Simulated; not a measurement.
The structure in question:

```cif
data_structure
_symmetry_space_group_name_H-M 'P 63/m m c'
_symmetry_Int_Tables_number 194
_cell_length_a 3.0130
_cell_length_b 3.0130
_cell_length_c 13.5236
_cell_angle_alpha 90.000
_cell_angle_beta 90.000
_cell_angle_gamma 120.000
_cell_volume 106.32
loop_
_atom_site_label
_atom_site_type_symbol
_atom_site_symmetry_multiplicity
_atom_site_Wyckoff_symbol
_atom_site_fract_x
_atom_site_fract_y
_atom_site_fract_z
_atom_site_occupancy
Ti1 Ti 4 f 0.33333 0.66667 0.08371 1
Al1 Al 2 d 0.33333 0.66667 0.75000 1
C1 C 2 a 0.00000 0.00000 0.00000 1
```

> Characterise the structure given above.

It has the composition Ti2AlC. The structure has P6_3/mmc (No. 194) symmetry and a primitive hexagonal lattice. Counting shared atoms by their share gives 4 Ti, 2 Al, 2 C, or 8 atoms. The coordination shell of Ti holds three Ti, three Al and three C (2.86 Å to Ti, 2.84 Å to Al, 2.08 Å to C). The Al atoms are each bonded to six Ti and six Al in an anticuboctahedral arrangement (2.84 Å to Ti, 3.01 Å to Al). C bonds to six Ti in an octahedral arrangement at 2.08 Å. Some metal-metal contacts may not be counted. The bonds build a three-dimensional framework.

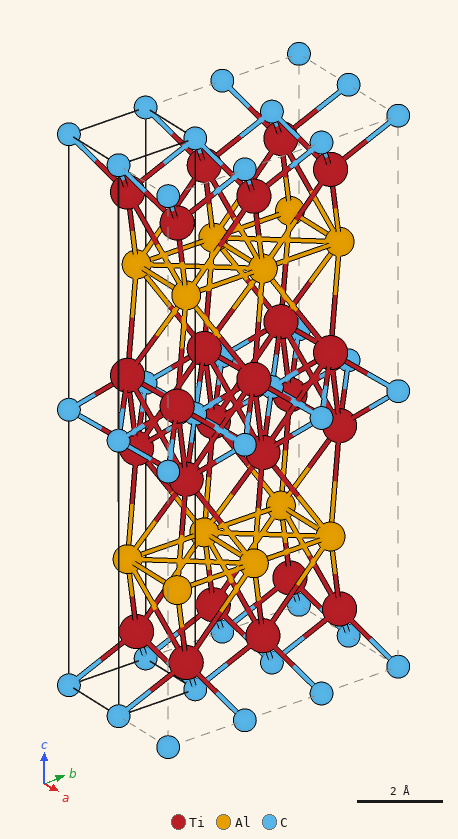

Figure: ball-and-stick view slightly off an axis. One conventional unit cell is drawn solid; the view covers 2×3×1 cells.

The initial geometry was a structure listed in the Materials Project. Earlier steps of the study may have refined or changed the cell and positions. It was run through an electronic-structure code as a DFT input.

Cost: a run of the LDA phonon calculation behind this took 1.9 min of wall time on 2 threads of AMD EPYC 9R45 (Zen 5), with a peak memory of 2.6 GiB. Command: `dft run input.yaml --threads 2 --pin off --max-ram 7168MiB --backend cpu --events-out ev --progress --plain --runs-dir out`. The host was shared, so the time is rough. The program was a development build.
